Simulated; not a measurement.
Run report: Al7P8 (charge −3), single-point calculation

The run: single-point calculation of Al7P8 (defect cell, 15 atoms in the cell, total charge −3). Method and program: DFT PBE, scalar-relativistic, plane waves, PAW, PAW set soft_1, no spin polarisation.

The structure derives from an entry of the Crystallography Open Database. Figures and captions count atoms from 1; the log counts them from 0 in places.

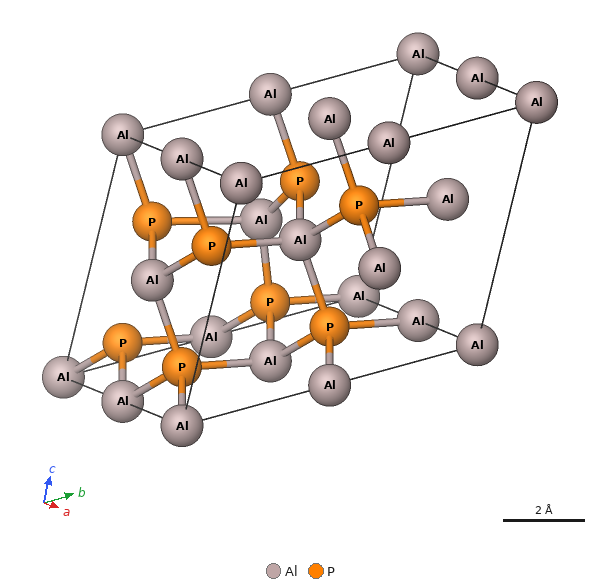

Figure 1. The structure as given in the input (ball-and-stick view of the cell of the calculation, seen slightly off an axis).

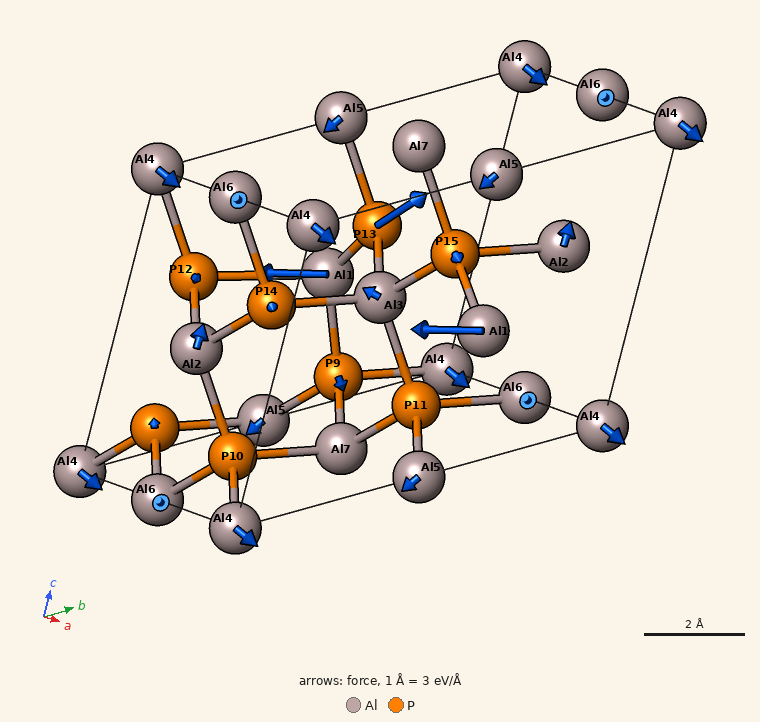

Figure 2. Forces on the atoms as blue arrows (ball-and-stick view of the cell of the calculation, seen slightly off an axis; atoms are numbered from 1 in the order of the input); the smallest are left out. The largest act on Al1 (5.02 eV/Å); P13 (4.75 eV/Å); Al4 (1.86 eV/Å); Al2 (1.69 eV/Å), among others. The geometry is not a stationary point of this energy.

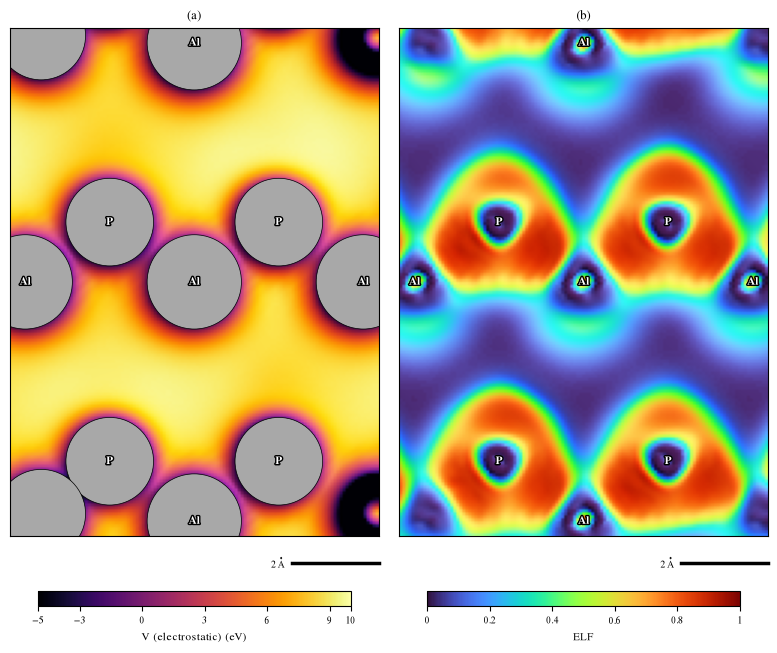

Figure 3. (a) electrostatic potential (local pseudopotential plus Hartree) felt by an electron; (b) electron localisation function on the (011̄) plane of the calculation cell. Grey discs, where drawn, cover atomic cores. Atoms in the plane: Al and P. Outside the cores the potential energy rises away from the atoms and is highest about 2.1 Å from the nearest atoms; outside the discs it spans about 14 eV, and its zero is arbitrary. Core electrons are frozen (PAW), so the fields are smoothed inside the atomic spheres.

The input and output of the run follow.

### Input
```yaml
crystal:
  lattice:
    - [0.0, 5.5065207351, -5.5065207351]
    - [5.5065207351, 5.5065207351, 0.0]
    - [5.5065207351, 0.0, -5.5065207351]
  atoms:
    - { symbol: Al, position: [0.0321031562, 0.5625, 0.4678968438] }
    - { symbol: Al, position: [0.5, 0.0, 0.5] }
    - { symbol: Al, position: [0.5, 0.5, 0.5] }
    - { symbol: Al, position: [0.0, 0.0, 1.0] }
    - { symbol: Al, position: [0.0, 0.5, 1.0] }
    - { symbol: Al, position: [0.5, 0.0, 1.0] }
    - { symbol: Al, position: [0.5, 0.5, 1.0] }
    - { symbol: P, position: [0.125, 0.125, 0.125] }
    - { symbol: P, position: [0.125, 0.625, 0.125] }
    - { symbol: P, position: [0.625, 0.125, 0.125] }
    - { symbol: P, position: [0.625, 0.625, 0.125] }
    - { symbol: P, position: [0.125, 0.125, 0.625] }
    - { symbol: P, position: [0.125, 0.625, 0.625] }
    - { symbol: P, position: [0.625, 0.125, 0.625] }
    - { symbol: P, position: [0.625, 0.625, 0.625] }
total_charge: -3
basis:
  ecutwfc: 420
kpoints:
  mp_grid: { grid: [4, 4, 4] }
hamiltonian:
  xc: pbe
  pseudopotentials: { kind: paw, paw: { folder: soft_1 } }
scf:
  occupations: { method: gaussian, width: 0.05 }
output:
  forces: true
  stress: true
  eigenvalues: true
  write_density: true
  write_potential: true
  elf: true
  volumetric_format: npy
```

Command:
```bash
dft run input.yaml --threads 4 --pin off --max-ram 8192MiB --backend cpu --events-out ev --progress --plain --runs-dir out
```

### What the program printed
```
Engine: dft, x86_64-unknown-linux-gnu
Pseudopotentials: kind: paw
Pseudopotential: Al, paw, valence charge 3, recommended cutoff 420 eV (normal), [file]
Pseudopotential: P, paw, valence charge 5, recommended cutoff 420 eV (normal), [file]
Functional definition: PBE
  parameter kappa = 0.804
  parameter beta = 0.06672455060314922
  exchange = pbe_x(kappa = kappa, mu = beta*pi^2/3)
  correlation = pbe_c(beta = beta)
Crystal: 15 atoms, lattice volume = 333.935 Å³
Basis set: ecut = 420 eV, 6423 PW (Γ), exchange–correlation on 108×108×108 points (8 copies of the dense FFT grid, shifted against one another)
Bands: 47, of which v1, the nominal top of the filled ones, is band 32 counted from 1 (31 counted from 0)
Symmetry: 1 space group operations
Space group: P1 (ITA 1), of the structure as read, at distance tolerance 6.9e-5 Å
k-points: 36 of 64 (time reversal used)
Non-local potential: Al, projectors of the file, l = 0: 2, l = 1: 2, l = 2: 1
Non-local potential: P, projectors of the file, l = 0: 2, l = 1: 2, l = 2: 1
PAW form: soft (Blöchl's): semilocal exchange-correlation on the pseudo side does not see the compensation charge
PAW one-centre angular grid: Al, 110 points (default); XC on 64 Gauss nodes
PAW one-centre angular grid: P, 110 points (default); XC on 64 Gauss nodes
Initial density: superposition of atomic densities (chi_scale 0.1, normalization cell, long waves kept (reshape's long-wave potential 0.03 eV rms))
Initial wavefunctions: pseudopotential atomic-orbital guess
Functional: x = pbe(κ = 0.804, μ = 0.2195149727645171), c = pbe(β = 0.06672455060314922)
SCF iter   1: F=—  HF=-9798.846090 eV  |F-HF|=—  |Δ(HF+E_count)|=         —  Δρ=3.74e-2  dr2=7.16e0  ethr=3.10e-3  ⟨swp⟩=12.0  Hψ=11386  notcnv=0  defer=17
preconditioner: auto → Resta (q_TF=auto, 2.072 Å⁻¹)  ε∞=4.8  [insulator: Δε(μ)=0.627 eV  Ē_g=8.322 eV  σ=0.050 eV  W_gap=1.00  n_scr=58 (ndim 8)  ℏωp=16.3 eV  f_vac=0.000  D(μ)=0.00/eV (n_scr^D=0)  ε∞_Penn≈4.8]
SCF iter   2: F=—  HF=-9797.351523 eV  |F-HF|=—  |Δ(HF+E_count)|=    1.49e0  Δρ=2.07e-2  dr2=1.85e0  ethr=3.10e-3  ⟨swp⟩=3.4  Hψ=3217  notcnv=0  defer=286
SCF iter   3: F=—  HF=-9796.906759 eV  |F-HF|=—  |Δ(HF+E_count)|=   4.45e-1  Δρ=3.22e-3  dr2=4.68e-2  ethr=2.89e-3  ⟨swp⟩=2.8  Hψ=2499  notcnv=0  defer=286
SCF iter   4: F=—  HF=-9796.910050 eV  |F-HF|=—  |Δ(HF+E_count)|=   3.29e-3  Δρ=7.44e-4  dr2=3.54e-3  ethr=7.32e-5  ⟨swp⟩=3.9  Hψ=3468  notcnv=0  defer=275
SCF iter   5: F=—  HF=-9796.911639 eV  |F-HF|=—  |Δ(HF+E_count)|=   1.59e-3  Δρ=3.13e-4  dr2=6.32e-4  ethr=5.53e-6  ⟨swp⟩=2.2  Hψ=2422  notcnv=0  defer=275
SCF iter   6: F=—  HF=-9796.911876 eV  |F-HF|=—  |Δ(HF+E_count)|=   2.37e-4  Δρ=1.42e-4  dr2=2.17e-4  ethr=9.87e-7  ⟨swp⟩=2.0  Hψ=2318  notcnv=0  defer=275
SCF iter   7: F=—  HF=-9796.911858 eV  |F-HF|=—  |Δ(HF+E_count)|=   1.88e-5  Δρ=2.60e-5  dr2=4.38e-6  ethr=3.39e-7  ⟨swp⟩=2.0  Hψ=2240  notcnv=0  defer=275
SCF iter   8: F=—  HF=-9796.911932 eV  |F-HF|=—  |Δ(HF+E_count)|=   7.42e-5  Δρ=8.32e-6  dr2=4.16e-7  ethr=6.85e-9  ⟨swp⟩=2.1  Hψ=2530  notcnv=0  defer=275
SCF iter   9: F=-9796.911932 eV  HF=-9796.911932 eV  |F-HF|=9.92e-9  |Δ(HF+E_count)|=   1.75e-7  Δρ=2.65e-6  dr2=4.36e-8  ethr=1.56e-10  ⟨swp⟩=26.2  Hψ=17978  notcnv=0
SCF 1 converged in 9 iterations: F = -9796.911932 eV  dr2 = 4.36e-8
  greatest PAW one-centre occupation: 0.789 electrons in one spin orbital (limit 2), on the P atom at site 11 (counted from 0), in its partial waves of l = 0
SCF converged after 9 iterations
Free energy (F): -9796.911932 eV
Harris-Foulkes:  -9796.911932 eV  (|F-HF|=9.92e-9)
Internal energy: -9796.909952 eV  (E = F + TS)
E sigma→0 (E₀):  -9796.910942 eV
Entropy (-TS):   -0.001980 eV (-0.132 meV/atom)
Fermi energy:    5.740638 eV
--- Per-component energies (eV) ---
  E_band       = 1.181795
  E_kinetic    = 738.048095
  E_local      = -699.380623  (includes V_loc(G=0)·N_el)
  E_nonlocal   = 337.801862
  E_hartree    = 217.646343
  E_xc         = -870.558410
  E_vxc        = -722.183619  (∫ρ·V_xc dr)
  E_paw        = -7754.364441  (= ΣΔE_a)
  E_vpaw       = -88.398181  (= ΣTr[D̂ρ^β])
  E_aug_tail   = -0.000017  (compensation charges beyond the density's cutoff)
  E_ewald      = -1766.102761
  E_smearing   = -0.001980  (= −TS)
  E_closure    = 0.000000  (closes the sum)
  E_deformation_potential = -33.149364  (in the stress; not in F)
  Σ components = -9796.911932   (vs F -9796.911932, Δ=0.00e0)
--- Forces (eV/Å), atoms counted from 1 ---
  atom   1  Al    -2.02196740    -4.45700640     1.12573635
  atom   2  Al     1.60607355    -0.50848610     0.09043503
  atom   3  Al    -0.07096710    -1.19682939    -0.37329840
  atom   4  Al    -0.25943887     1.81215111     0.32762493
  atom   5  Al    -1.36972936    -0.41966748    -0.14040948
  atom   6  Al     0.03243028     0.14004849     1.55830246
  atom   7  Al    -0.25901723     0.16572705     0.12312807
  atom   8  P      0.49130304    -0.29247591    -0.36103716
  atom   9  P     -0.58134357     0.62132619     0.61305083
  atom  10  P     -0.02086846    -0.07560161    -0.07422864
  atom  11  P      0.06984801     0.06023547    -0.04497338
  atom  12  P      0.02953634     0.34520623     0.51874018
  atom  13  P      2.99136492     2.60081523    -2.62444188
  atom  14  P     -0.28178376     0.43934211    -0.36600520
  atom  15  P     -0.35544688     0.76523195    -0.37262459
  max |Σ_I F_I| component: 1.69e-5 eV/Å
--- Stress (GPa, compression-positive) ---
       -2.541764       0.620543      -2.298544
        0.620556      -4.129170      -1.225146
       -2.298552      -1.225134      -2.013823
  P = ⅓ Tr σ = -2.8949 GPa (-28.949 kbar)
--- Band table (eV; the first three rows and the last of 36) ---
  k-point 0: bands = ["-7.4871", "-6.2333", "-6.0447", "-5.7374", "-5.2536", "-4.6126", "-4.2841", "-3.7767", "-1.9837", "-1.7900", "-1.3919", "-1.3262", "-1.1466", "-0.8225", "1.6912", "1.7494", "1.9122", "1.9697", "2.0454", "2.1060", "2.2481", "2.8906", "3.3792", "3.4694", "3.5247", "3.6059", "3.6802", "3.8363", "4.2941", "5.2728", "5.5082", "5.5351", "5.6769", "5.8437", "5.9347", "5.9805", "6.2593", "6.5543", "6.7017", "6.8710", "6.9524", "7.2690", "8.1327", "8.2740", "8.4233", "8.6867", "8.7470"]
  k-point 1: bands = ["-7.3697", "-6.2297", "-6.0277", "-5.9974", "-5.3045", "-4.6663", "-4.3530", "-3.8735", "-1.7442", "-1.4632", "-1.1824", "-0.9705", "-0.7561", "-0.5220", "1.2328", "1.5110", "1.5848", "1.8578", "2.0049", "2.0745", "2.1731", "2.2181", "2.7078", "2.9879", "3.2309", "3.4188", "3.5131", "3.5796", "4.0958", "4.8239", "5.4310", "5.7207", "5.8249", "6.0602", "6.1391", "6.7890", "6.9129", "7.1819", "7.3449", "7.4166", "7.6013", "7.9771", "8.3507", "8.5521", "8.6382", "8.7186", "9.0047"]
  k-point 2: bands = ["-7.2018", "-6.3161", "-6.2092", "-6.0044", "-5.3485", "-4.7156", "-4.4143", "-3.9594", "-1.4684", "-1.0818", "-0.9587", "-0.7128", "-0.1352", "0.4540", "0.7430", "0.8966", "0.9568", "1.1192", "1.6713", "1.9821", "2.0700", "2.2305", "2.3324", "2.6790", "3.0394", "3.2551", "3.4859", "3.5754", "3.9251", "4.0808", "5.3447", "5.6447", "6.2372", "6.4005", "6.4510", "6.8173", "7.0929", "7.4736", "7.7842", "8.5905", "8.7517", "8.8757", "9.0518", "9.1013", "9.1775", "9.3287", "9.4852"]
  k-point 35: bands = ["-7.0740", "-6.7095", "-6.1238", "-5.7001", "-5.4568", "-4.7828", "-4.4608", "-3.8335", "-1.4342", "-0.9346", "-0.7663", "-0.7273", "-0.3459", "0.3450", "0.4687", "0.6966", "0.9194", "1.1184", "1.6764", "1.9980", "2.2096", "2.4800", "2.5078", "2.6596", "2.7918", "3.0444", "3.0974", "3.8966", "4.3924", "4.5076", "5.1552", "5.4171", "6.2050", "6.6133", "6.8112", "6.8541", "7.1919", "7.2244", "7.5078", "8.6370", "8.6982", "8.8789", "9.0439", "9.1063", "9.2115", "9.3486", "9.5500"]
```

### Summary

```json
{"quantity": "outcome", "value": "converged"}
{"quantity": "electrons treated", "value": "64"}
{"quantity": "free energy", "value": "−9796.9119 eV"}
{"quantity": "Fermi energy", "value": "5.741 eV"}
{"quantity": "gap on the k-point mesh", "value": "none (metallic)"}
{"quantity": "pressure", "value": "−2.89 GPa"}
{"quantity": "largest force (length of the vector)", "value": "5.022 eV/Å"}
{"quantity": "hardware", "value": "4 threads of AMD EPYC (Zen 5), 32 GiB of memory available, shared host"}
{"quantity": "wall time", "value": "5.1 s (CPU time 20 s)"}
{"quantity": "peak memory", "value": "0.99 GiB"}
```
